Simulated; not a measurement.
# Single-point calculation, with input and output: TiCl3 (part 3 of 4)

The same run, continued: TiCl3 (slab, 16 atoms in the cell); DFT PBE+D3(BJ), scalar-relativistic, plane waves, PAW, spin-polarised; cutoff 420 eV, 6×6×1 k-mesh, Gaussian smearing of 0.1 eV, collinear spins. The structure derives from an entry of the Crystallography Open Database. It belongs to a series of runs on one base structure; here: (0 0 1) slab cut from the bulk.

Geometry of the input (Å; fractional positions):
```
6.2111  0.0000  0.0000
-3.1055  5.3789  0.0000
0.0000  0.0000  24.8898
Cl 0.0000  0.3127  0.3013
Cl 0.6873  0.6873  0.3013
Cl 0.3127  0.0000  0.3013
Ti 0.0000  0.0000  0.3581
Cl 0.6873  0.0000  0.4149
Cl -0.0000  0.6873  0.4149
Cl 0.3127  0.3127  0.4149
Ti 0.0000  0.0000  0.4716
Cl 0.0000  0.3127  0.5284
Cl 0.6873  0.6873  0.5284
Cl 0.3127  0.0000  0.5284
Ti 0.0000  0.0000  0.5851
Cl 0.6873  0.0000  0.6419
Cl -0.0000  0.6873  0.6419
Cl 0.3127  0.3127  0.6419
Ti 0.0000  0.0000  0.6987
```

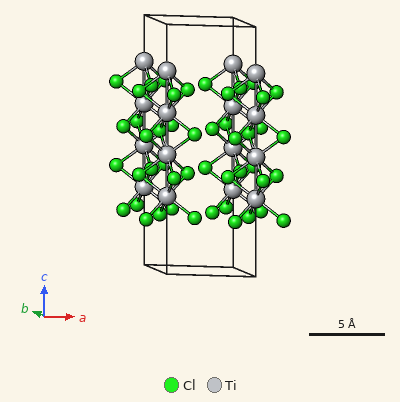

Fig. 1: The structure as given in the input (ball-and-stick view of the cell of the calculation, with the vacuum cut short, seen slightly off an axis). An atom can appear more than once, as a periodic image.

What the program printed, continued
```
SCF iter   1: F=—  HF=-22980.065511 eV  |F-HF|=—  |Δ(HF+E_count)|=         —  Δρ=4.04e-2 (↑4.04e-2 ↓2.46e-2)  dr2=4.98e1  dr2_m=6.19e0  M=2.000 μB ∫|m|=2.892 μB  β_m=0.30  ethr=3.10e-3  p=-0.000 e·Å  D=-1.29e-8 V/Å  ΔV_dip=0.00 eV  dr2_dipole=2.59e1  V_vac-E_F(+/−)=5.72/5.72 eV  ⟨swp⟩=6.6  Hψ=4760  notcnv=0
efield: sawtooth ramp at fractional position 0.9800 (kept from the solve that this one continues, or follows in the run), width 0.0400; the density the first Hamiltonian is built on has a dipole p = -0.000 e·Å; the dipole correction subtracts the counter field D = -1.29e-8 V/Å, which shifts the + side's vacuum level by +0.00 eV against the − side's; the planar-averaged density in the ramp window peaks in size at 2.0e-7 e/Å³
preconditioner: auto → none  [metal: Δε(μ)=0.028 eV  Ē_g=8.841 eV  σ=0.100 eV  W_gap=0.16  n_scr=92 (ndim 8)  ℏωp=12.9 eV  f_vac=0.493  D(μ)=14.10/eV (n_scr^D=78)  sad-step TF]
SCF iter   2: F=—  HF=-22979.335734 eV  |F-HF|=—  |Δ(HF+E_count)|=   7.30e-1  Δρ=3.95e-2 (↑3.95e-2 ↓1.49e-2)  dr2=2.73e1  dr2_m=3.79e0  M=3.959 μB ∫|m|=4.745 μB  β_m=0.30  ethr=3.10e-3  p=0.000 e·Å  D=9.42e-6 V/Å  ΔV_dip=-0.00 eV  dr2_dipole=2.79e0  V_vac-E_F(+/−)=6.48/6.48 eV  ⟨swp⟩=3.0  Hψ=2488  notcnv=0  defer=96  κ⁻¹=1.0e0(r=1)
preconditioner: auto → Resta (q_TF=auto, 2.008 Å⁻¹)  ε∞=3.5  [insulator: Δε(μ)=0.265 eV  Ē_g=8.168 eV  σ=0.100 eV  W_gap=0.93  n_scr=92 (ndim 8)  ℏωp=12.9 eV  f_vac=0.492  D(μ)=1.46/eV (n_scr^D=4)  ε∞_Penn≈3.5  vacuum switching on, ρ_ref=4.8e-3 e/Å³]
spin=Collinear: Resta preconditioning applied to the charge; magnetization (m = ρ↑ − ρ↓) channel mixes plain (no charge-response kernel on spin).
SCF iter   3: F=—  HF=-22978.636489 eV  |F-HF|=—  |Δ(HF+E_count)|=   6.99e-1  Δρ=3.40e-2 (↑3.40e-2 ↓2.37e-2)  dr2=1.50e2  dr2_m=1.56e0  M=5.067 μB ∫|m|=5.843 μB  β_m=0.30  ethr=3.10e-3  p=0.780 e·Å  D=1.70e-1 V/Å  ΔV_dip=-4.23 eV  dr2_dipole=5.18e1  V_vac-E_F(+/−)=4.16/8.38 eV  ⟨swp⟩=3.6  Hψ=3051  notcnv=0  defer=111  κ⁻¹=2.8e-1(r=2)
SCF iter   4: F=—  HF=-22977.361049 eV  |F-HF|=—  |Δ(HF+E_count)|=    1.28e0  Δρ=2.14e-2 (↑2.14e-2 ↓1.42e-2)  dr2=1.59e1  dr2_m=1.85e0  M=2.000 μB ∫|m|=2.845 μB  β_m=0.30  ethr=3.10e-3  p=0.413 e·Å  D=8.98e-2 V/Å  ΔV_dip=-2.24 eV  dr2_dipole=9.85e0  V_vac-E_F(+/−)=4.33/6.57 eV  ⟨swp⟩=3.4  Hψ=1869  notcnv=0  defer=109  κ⁻¹=2.6e-3(r=3)
SCF iter   5: F=—  HF=-22976.307177 eV  |F-HF|=—  |Δ(HF+E_count)|=    1.05e0  Δρ=1.52e-2 (↑1.52e-2 ↓1.02e-2)  dr2=5.31e0  dr2_m=1.00e0  M=2.001 μB ∫|m|=2.734 μB  β_m=0.30  ethr=3.10e-3  p=0.757 e·Å  D=1.65e-1 V/Å  ΔV_dip=-4.10 eV  dr2_dipole=3.42e0  V_vac-E_F(+/−)=3.03/7.13 eV  ⟨swp⟩=3.0  Hψ=1558  notcnv=0  defer=120  κ⁻¹=2.1e-3(r=4)
SCF iter   6: F=—  HF=-22976.079922 eV  |F-HF|=—  |Δ(HF+E_count)|=   2.27e-1  Δρ=1.19e-2 (↑1.19e-2 ↓8.77e-3)  dr2=1.36e0  dr2_m=6.80e-1  M=2.046 μB ∫|m|=2.933 μB  β_m=0.30  ethr=3.10e-3  p=1.034 e·Å  D=2.25e-1 V/Å  ΔV_dip=-5.60 eV  dr2_dipole=9.96e-2  V_vac-E_F(+/−)=2.21/7.80 eV  ⟨swp⟩=2.6  Hψ=1434  notcnv=0  defer=119  κ⁻¹=3.9e-4(r=5)
SCF iter   7: F=—  HF=-22976.222871 eV  |F-HF|=—  |Δ(HF+E_count)|=   1.43e-1  Δρ=9.02e-3 (↑9.02e-3 ↓6.03e-3)  dr2=1.19e0  dr2_m=3.72e-1  M=2.002 μB ∫|m|=2.727 μB  β_m=0.30  ethr=1.03e-3  p=0.881 e·Å  D=1.92e-1 V/Å  ΔV_dip=-4.77 eV  dr2_dipole=5.49e-1  V_vac-E_F(+/−)=2.93/7.70 eV  ⟨swp⟩=2.8  Hψ=1476  notcnv=0  defer=121  κ⁻¹=7.2e-5(r=6)
SCF iter   8: F=—  HF=-22976.256816 eV  |F-HF|=—  |Δ(HF+E_count)|=   3.39e-2  Δρ=9.57e-3 (↑9.57e-3 ↓5.42e-3)  dr2=4.31e0  dr2_m=3.14e-1  M=2.491 μB ∫|m|=3.394 μB  β_m=0.30  ethr=9.00e-4  p=0.982 e·Å  D=2.14e-1 V/Å  ΔV_dip=-5.32 eV  dr2_dipole=2.69e0  V_vac-E_F(+/−)=2.65/7.97 eV  ⟨swp⟩=2.2  Hψ=1296  notcnv=0  defer=122  κ⁻¹=6.7e-5(r=7)
SCF iter   9: F=—  HF=-22976.288893 eV  |F-HF|=—  |Δ(HF+E_count)|=   3.21e-2  Δρ=4.98e-3 (↑4.98e-3 ↓4.09e-3)  dr2=2.20e-1  dr2_m=1.34e-1  M=2.055 μB ∫|m|=2.802 μB  β_m=0.30  ethr=9.00e-4  p=0.973 e·Å  D=2.12e-1 V/Å  ΔV_dip=-5.27 eV  dr2_dipole=1.23e-3  V_vac-E_F(+/−)=2.63/7.90 eV  ⟨swp⟩=1.9  Hψ=1358  notcnv=0  defer=123  κ⁻¹=5.5e-5(r=8)
SCF iter  10: F=—  HF=-22976.328817 eV  |F-HF|=—  |Δ(HF+E_count)|=   3.99e-2  Δρ=4.29e-3 (↑4.29e-3 ↓3.41e-3)  dr2=1.51e0  dr2_m=7.80e-2  M=2.296 μB ∫|m|=3.159 μB  β_m=1.20  ethr=1.67e-4  p=0.975 e·Å  D=2.12e-1 V/Å  ΔV_dip=-5.28 eV  dr2_dipole=1.08e0  V_vac-E_F(+/−)=2.69/7.97 eV  ⟨swp⟩=2.1  Hψ=1304  notcnv=0  defer=123
Mixer restart at iter 10: flushing history
spin-set hold released at iteration 10 (site moments contracting): the magnetisation degrees of freedom join the quasi-Newton model from the next iteration; the mixer history was flushed
SCF iter  11: F=—  HF=-22977.141916 eV  |F-HF|=—  |Δ(HF+E_count)|=   8.13e-1  Δρ=2.64e-2 (↑2.64e-2 ↓4.59e-3)  dr2=3.73e1  dr2_m=1.27e0  M=1.723 μB ∫|m|=1.948 μB  β_m=1.20  ethr=1.67e-4  p=0.676 e·Å  D=1.47e-1 V/Å  ΔV_dip=-3.66 eV  dr2_dipole=1.60e1  V_vac-E_F(+/−)=3.01/6.67 eV  ⟨swp⟩=3.3  Hψ=2887  notcnv=0  defer=116  κ⁻¹=1.0e0(r=1)
density mixer auto → broyden: no gap read (density of states about μ 1.15 of a free-electron gas's, 92 screened modes)
SCF iter  12: F=—  HF=-22976.455518 eV  |F-HF|=—  |Δ(HF+E_count)|=   6.86e-1  Δρ=4.93e-3 (↑4.93e-3 ↓1.86e-3)  dr2=1.54e0  dr2_m=2.59e-2  M=2.000 μB ∫|m|=2.551 μB  β_m=1.20  ethr=1.67e-4  p=0.861 e·Å  D=1.87e-1 V/Å  ΔV_dip=-4.66 eV  dr2_dipole=2.82e-1  V_vac-E_F(+/−)=2.91/7.57 eV  ⟨swp⟩=2.9  Hψ=2529  notcnv=0  defer=73  κ⁻¹=1.9e-2(r=2)
SCF iter  13: F=—  HF=-22976.352672 eV  |F-HF|=—  |Δ(HF+E_count)|=   1.03e-1  Δρ=2.47e-3 (↑2.47e-3 ↓7.69e-4)  dr2=6.85e-1  dr2_m=7.18e-3  M=2.000 μB ∫|m|=2.471 μB  β_m=1.20  ethr=1.67e-4  p=0.892 e·Å  D=1.94e-1 V/Å  ΔV_dip=-4.83 eV  dr2_dipole=3.29e-1  V_vac-E_F(+/−)=2.92/7.75 eV  ⟨swp⟩=2.5  Hψ=1624  notcnv=0  defer=75  κ⁻¹=1.8e-4(r=3)
SCF iter  14: F=—  HF=-22976.326918 eV  |F-HF|=—  |Δ(HF+E_count)|=   2.58e-2  Δρ=1.18e-3 (↑1.18e-3 ↓5.58e-4)  dr2=1.52e-1  dr2_m=1.50e-3  M=2.028 μB ∫|m|=2.558 μB  β_m=1.20  ethr=1.67e-4  p=0.910 e·Å  D=1.98e-1 V/Å  ΔV_dip=-4.93 eV  dr2_dipole=6.29e-2  V_vac-E_F(+/−)=2.93/7.86 eV  ⟨swp⟩=1.2  Hψ=1291  notcnv=0  defer=77  κ⁻¹=6.3e-5(r=4)
SCF iter  15: F=—  HF=-22976.346033 eV  |F-HF|=—  |Δ(HF+E_count)|=   1.91e-2  Δρ=3.79e-3 (↑3.79e-3 ↓6.80e-4)  dr2=8.41e-1  dr2_m=2.50e-2  M=2.210 μB ∫|m|=2.888 μB  β_m=1.20  ethr=1.15e-4  p=0.921 e·Å  D=2.01e-1 V/Å  ΔV_dip=-4.99 eV  dr2_dipole=4.78e-1  V_vac-E_F(+/−)=2.93/7.93 eV  ⟨swp⟩=2.1  Hψ=1176  notcnv=0  defer=77  κ⁻¹=4.9e-5(r=5)
SCF iter  16: F=—  HF=-22976.345824 eV  |F-HF|=—  |Δ(HF+E_count)|=   2.09e-4  Δρ=1.05e-3 (↑1.05e-3 ↓4.03e-4)  dr2=1.04e-1  dr2_m=1.36e-3  M=2.030 μB ∫|m|=2.527 μB  β_m=1.20  ethr=1.15e-4  p=0.907 e·Å  D=1.97e-1 V/Å  ΔV_dip=-4.91 eV  dr2_dipole=6.35e-2  V_vac-E_F(+/−)=2.94/7.85 eV  ⟨swp⟩=1.6  Hψ=1153  notcnv=0  defer=78  κ⁻¹=3.1e-5(r=6)
SCF iter  17: F=—  HF=-22976.346434 eV  |F-HF|=—  |Δ(HF+E_count)|=   6.10e-4  Δρ=8.90e-4 (↑8.90e-4 ↓3.66e-4)  dr2=6.69e-2  dr2_m=9.44e-4  M=2.038 μB ∫|m|=2.540 μB  β_m=1.20  ethr=7.89e-5  p=0.911 e·Å  D=1.98e-1 V/Å  ΔV_dip=-4.93 eV  dr2_dipole=3.96e-2  V_vac-E_F(+/−)=2.93/7.86 eV  ⟨swp⟩=1.6  Hψ=1289  notcnv=0  defer=104  κ⁻¹=7.7e-7(r=7)
SCF iter  18: F=—  HF=-22976.348007 eV  |F-HF|=—  |Δ(HF+E_count)|=   1.57e-3  Δρ=5.66e-4 (↑5.66e-4 ↓2.95e-4)  dr2=1.18e-2  dr2_m=3.25e-4  M=2.086 μB ∫|m|=2.608 μB  β_m=1.20  ethr=5.07e-5  p=0.924 e·Å  D=2.01e-1 V/Å  ΔV_dip=-5.00 eV  dr2_dipole=4.78e-3  V_vac-E_F(+/−)=2.88/7.88 eV  ⟨swp⟩=1.7  Hψ=1037  notcnv=0  defer=104  κ⁻¹=6.5e-7(r=8)
SCF iter  19: F=—  HF=-22976.351673 eV  |F-HF|=—  |Δ(HF+E_count)|=   3.67e-3  Δρ=9.87e-4 (↑9.87e-4 ↓2.97e-4)  dr2=8.87e-2  dr2_m=1.53e-3  M=2.040 μB ∫|m|=2.480 μB  β_m=1.20  ethr=8.92e-6  p=0.916 e·Å  D=1.99e-1 V/Å  ΔV_dip=-4.96 eV  dr2_dipole=5.23e-2  V_vac-E_F(+/−)=2.89/7.85 eV  ⟨swp⟩=1.4  Hψ=1088  notcnv=0  defer=104  κ⁻¹=1.1e-6(r=8)
SCF iter  20: F=—  HF=-22976.352497 eV  |F-HF|=—  |Δ(HF+E_count)|=   8.25e-4  Δρ=2.38e-4 (↑2.38e-4 ↓1.02e-4)  dr2=4.27e-3  dr2_m=9.47e-5  M=2.081 μB ∫|m|=2.500 μB  β_m=1.20  ethr=8.92e-6  p=0.918 e·Å  D=2.00e-1 V/Å  ΔV_dip=-4.97 eV  dr2_dipole=2.76e-3  V_vac-E_F(+/−)=2.89/7.86 eV  ⟨swp⟩=2.0  Hψ=1146  notcnv=0  defer=104  κ⁻¹=4.1e-6(r=8)
SCF iter  21: F=—  HF=-22976.352660 eV  |F-HF|=—  |Δ(HF+E_count)|=   1.62e-4  Δρ=1.74e-4 (↑1.74e-4 ↓6.42e-5)  dr2=4.08e-4  dr2_m=5.43e-5  M=2.096 μB ∫|m|=2.499 μB  β_m=1.20  ethr=3.24e-6  p=0.918 e·Å  D=2.00e-1 V/Å  ΔV_dip=-4.97 eV  dr2_dipole=3.42e-5  V_vac-E_F(+/−)=2.89/7.86 eV  ⟨swp⟩=1.4  Hψ=1050  notcnv=0  defer=104  κ⁻¹=4.6e-6(r=8)
SCF iter  22: F=—  HF=-22976.352704 eV  |F-HF|=—  |Δ(HF+E_count)|=   4.44e-5  Δρ=1.31e-4 (↑1.31e-4 ↓5.53e-5)  dr2=2.11e-4  dr2_m=3.49e-5  M=2.103 μB ∫|m|=2.484 μB  β_m=1.20  ethr=3.09e-7  p=0.919 e·Å  D=2.00e-1 V/Å  ΔV_dip=-4.98 eV  dr2_dipole=4.61e-7  V_vac-E_F(+/−)=2.88/7.86 eV  ⟨swp⟩=2.0  Hψ=1636  notcnv=0  defer=104  κ⁻¹=2.1e-6(r=8)
SCF iter  23: F=—  HF=-22976.352793 eV  |F-HF|=—  |Δ(HF+E_count)|=   8.92e-5  Δρ=1.40e-4 (↑1.40e-4 ↓4.22e-5)  dr2=3.84e-4  dr2_m=3.90e-5  M=2.110 μB ∫|m|=2.470 μB  β_m=1.20  ethr=1.60e-7  p=0.920 e·Å  D=2.00e-1 V/Å  ΔV_dip=-4.98 eV  dr2_dipole=6.39e-5  V_vac-E_F(+/−)=2.88/7.86 eV  ⟨swp⟩=2.0  Hψ=1674  notcnv=0  defer=104  κ⁻¹=6.5e-7(r=8)
SCF iter  24: F=—  HF=-22976.352987 eV  |F-HF|=—  |Δ(HF+E_count)|=   1.94e-4  Δρ=7.91e-5 (↑7.91e-5 ↓4.18e-5)  dr2=6.67e-4  dr2_m=1.07e-5  M=2.110 μB ∫|m|=2.436 μB  β_m=1.20  ethr=1.60e-7  p=0.920 e·Å  D=2.00e-1 V/Å  ΔV_dip=-4.98 eV  dr2_dipole=4.94e-4  V_vac-E_F(+/−)=2.87/7.85 eV  ⟨swp⟩=2.4  Hψ=1939  notcnv=0  defer=104  κ⁻¹=3.2e-6(r=8)
SCF iter  25: F=—  HF=-22976.353024 eV  |F-HF|=—  |Δ(HF+E_count)|=   3.65e-5  Δρ=8.33e-5 (↑8.33e-5 ↓3.30e-5)  dr2=1.81e-4  dr2_m=1.22e-5  M=2.116 μB ∫|m|=2.443 μB  β_m=1.20  ethr=1.60e-7  p=0.922 e·Å  D=2.01e-1 V/Å  ΔV_dip=-4.99 eV  dr2_dipole=6.09e-5  V_vac-E_F(+/−)=2.86/7.86 eV  ⟨swp⟩=2.0  Hψ=1431  notcnv=0  defer=104  κ⁻¹=3.1e-6(r=8)
SCF iter  26: F=—  HF=-22976.353131 eV  |F-HF|=—  |Δ(HF+E_count)|=   1.07e-4  Δρ=4.03e-5 (↑4.03e-5 ↓2.55e-5)  dr2=1.96e-5  dr2_m=2.87e-6  M=2.117 μB ∫|m|=2.438 μB  β_m=1.20  ethr=1.37e-7  p=0.922 e·Å  D=2.01e-1 V/Å  ΔV_dip=-5.00 eV  dr2_dipole=2.49e-6  V_vac-E_F(+/−)=2.86/7.85 eV  ⟨swp⟩=2.5  Hψ=1955  notcnv=0  defer=104  κ⁻¹=3.1e-6(r=8)
SCF iter  27: F=—  HF=-22976.353355 eV  |F-HF|=—  |Δ(HF+E_count)|=   2.24e-4  Δρ=3.90e-5 (↑3.90e-5 ↓1.97e-5)  dr2=2.45e-5  dr2_m=3.37e-6  M=2.116 μB ∫|m|=2.450 μB  β_m=1.20  ethr=1.48e-8  p=0.923 e·Å  D=2.01e-1 V/Å  ΔV_dip=-5.00 eV  dr2_dipole=5.20e-6  V_vac-E_F(+/−)=2.85/7.85 eV  ⟨swp⟩=3.0  Hψ=2228  notcnv=0  defer=124  κ⁻¹=6.7e-6(r=8)
SCF iter  28: F=—  HF=-22976.353414 eV  |F-HF|=—  |Δ(HF+E_count)|=   5.95e-5  Δρ=2.81e-5 (↑2.81e-5 ↓1.32e-5)  dr2=9.08e-6  dr2_m=2.03e-6  M=2.112 μB ∫|m|=2.466 μB  β_m=1.20  ethr=1.48e-8  p=0.924 e·Å  D=2.01e-1 V/Å  ΔV_dip=-5.00 eV  dr2_dipole=1.12e-7  V_vac-E_F(+/−)=2.85/7.85 eV  ⟨swp⟩=3.1  Hψ=2229  notcnv=0  defer=124  κ⁻¹=2.7e-5(r=8)
SCF iter  29: F=—  HF=-22976.353437 eV  |F-HF|=—  |Δ(HF+E_count)|=   2.28e-5  Δρ=1.08e-5 (↑1.08e-5 ↓8.13e-6)  dr2=1.73e-6  dr2_m=2.99e-7  M=2.109 μB ∫|m|=2.484 μB  β_m=1.20  ethr=6.88e-9  p=0.925 e·Å  D=2.01e-1 V/Å  ΔV_dip=-5.01 eV  dr2_dipole=3.21e-8  V_vac-E_F(+/−)=2.84/7.85 eV  ⟨swp⟩=3.6  Hψ=2583  notcnv=0  defer=124  κ⁻¹=5.4e-5(r=8)
SCF iter  30: F=—  HF=-22976.353439 eV  |F-HF|=—  |Δ(HF+E_count)|=   2.11e-6  Δρ=9.93e-6 (↑9.93e-6 ↓5.52e-6)  dr2=3.40e-6  dr2_m=1.26e-7  M=2.107 μB ∫|m|=2.489 μB  β_m=1.20  ethr=1.31e-9  p=0.926 e·Å  D=2.01e-1 V/Å  ΔV_dip=-5.01 eV  dr2_dipole=8.64e-7  V_vac-E_F(+/−)=2.84/7.85 eV  ⟨swp⟩=3.0  Hψ=2015  notcnv=0  defer=124  κ⁻¹=4.0e-5(r=8)
SCF iter  31: F=—  HF=-22976.353441 eV  |F-HF|=—  |Δ(HF+E_count)|=   1.89e-6  Δρ=5.41e-6 (↑5.41e-6 ↓3.25e-6)  dr2=1.48e-6  dr2_m=4.03e-8  M=2.106 μB ∫|m|=2.493 μB  β_m=1.20  ethr=1.31e-9  p=0.926 e·Å  D=2.01e-1 V/Å  ΔV_dip=-5.01 eV  dr2_dipole=6.80e-7  V_vac-E_F(+/−)=2.84/7.85 eV  ⟨swp⟩=2.6  Hψ=1960  notcnv=0  defer=124  κ⁻¹=1.6e-5(r=8)
SCF iter  32: F=—  HF=-22976.353441 eV  |F-HF|=—  |Δ(HF+E_count)|=   3.30e-7  Δρ=2.70e-6 (↑2.70e-6 ↓1.70e-6)  dr2=2.79e-7  dr2_m=1.11e-8  M=2.105 μB ∫|m|=2.493 μB  β_m=1.20  ethr=1.12e-9  p=0.926 e·Å  D=2.01e-1 V/Å  ΔV_dip=-5.01 eV  dr2_dipole=7.33e-8  V_vac-E_F(+/−)=2.84/7.85 eV  ⟨swp⟩=2.0  Hψ=1130  notcnv=0  defer=124  κ⁻¹=1.8e-5(r=8)
iter 33 did not close the SCF: its close was put off for a magnetic moment that had not settled (scf_convergence_deferred on its scf_iter line)
SCF iter  33: F=-22976.353441 eV  HF=-22976.353441 eV  |F-HF|=7.93e-8  |Δ(HF+E_count)|=   2.60e-8  Δρ=1.72e-6 (↑1.72e-6 ↓1.04e-6)  dr2=3.06e-8  dr2_m=6.73e-9  M=2.106 μB ∫|m|=2.492 μB  β_m=1.20  ethr=7.58e-11  p=0.926 e·Å  D=2.01e-1 V/Å  ΔV_dip=-5.01 eV  dr2_dipole=2.45e-9  V_vac-E_F(+/−)=2.84/7.85 eV  ⟨swp⟩=1.0  Hψ=3168  notcnv=0  κ⁻¹=1.5e-4(r=8)
SCF iter  34: F=-22976.353441 eV  HF=-22976.353441 eV  |F-HF|=4.93e-8  |Δ(HF+E_count)|=   1.42e-7  Δρ=9.79e-7 (↑9.79e-7 ↓6.38e-7)  dr2=5.61e-8  dr2_m=2.58e-9  M=2.105 μB ∫|m|=2.493 μB  ethr=2.32e-11  p=0.926 e·Å  D=2.01e-1 V/Å  ΔV_dip=-5.01 eV  dr2_dipole=4.50e-8  V_vac-E_F(+/−)=2.84/7.85 eV  ⟨swp⟩=1.0  Hψ=3677  notcnv=0
SCF 2 converged in 34 iterations: F = -22976.353441 eV  dr2 = 5.61e-8
WARN: The output density's exchange-correlation potential varies sharply where the density is thin. Do not read a vacuum level from v_tot or v_xc, or from such a field of the output density. On a cell that repeats whose density bears no net charge and no dipole along the vacuum's axis use v_es (v_loc + v_h of the components); under efield.dipole_correction with no amplitude use v_es + v_field, which holds any external_charges[].barrier, or the levels of the report's work_function block, which leave it out; under a non-zero efield.amplitude the vacuum is tilted and has no level; on a cell that repeats and bears such a dipole with no correction it is tilted too, and efield.dipole_correction with no amplitude gives each side of its ramp a level where efield: is served; in a cell that repeats whose density bears a net charge (total_charge, or a fill off its count) it is curved and has none; of a slab under crystal.periodic whose density bears no net charge use v_es, which has a level on each side, short of where the two are joined; of another it falls or rises all the way out and has none; of a slab beside external_charges read slab_vacuum_level instead, which it has where they leave it neutral. The grid or the basis barely resolves most such structure, and the values can differ between equally converged runs; as a rule a tighter scf.convergence.dr2_threshold does not remove it. Where the density itself ripples (under the LDA too) a higher basis.ecutwfc lessens it. The files hold the spikes' plane waves up to the density's cutoff. Files: v_tot_of_output_density and the like, and their columns of v_z.tsv (output.write_potential); v_xc_of_output_density and the like, and their columns of v_comp_z.tsv (output.write_potential_components). Measured: with its Gaussian average of σ = 0.25 Å subtracted twice, the exchange-correlation potential is over 0.1 eV at 4324 of the grid points where the equally averaged density (valence and model cores) is under 1e-3 e/Å³, and 1.46 eV at the most among them, at an averaged density of 8.3e-4 e/Å³. The input density's (outcome.potential() and, of a run that writes arrays, v_tot and v_xc) is over 0.1 eV, so measured, at 4261 points of its own thin density, 1.46 eV at the most. See output.write_potential in the manual, Limitations
```

The PBE+D3(BJ) single point behind this (16 atoms in its input) took 2.8 min of wall time on 2 threads of Intel Xeon Platinum 8488C (Sapphire Rapids), with a peak memory of 1.7 GiB. Launch command: `dft run input.yaml --threads 2 --pin off --max-ram 5120MiB --backend cpu --events-out ev --progress --plain --runs-dir out`. The host was shared with other jobs. The program was a development build.
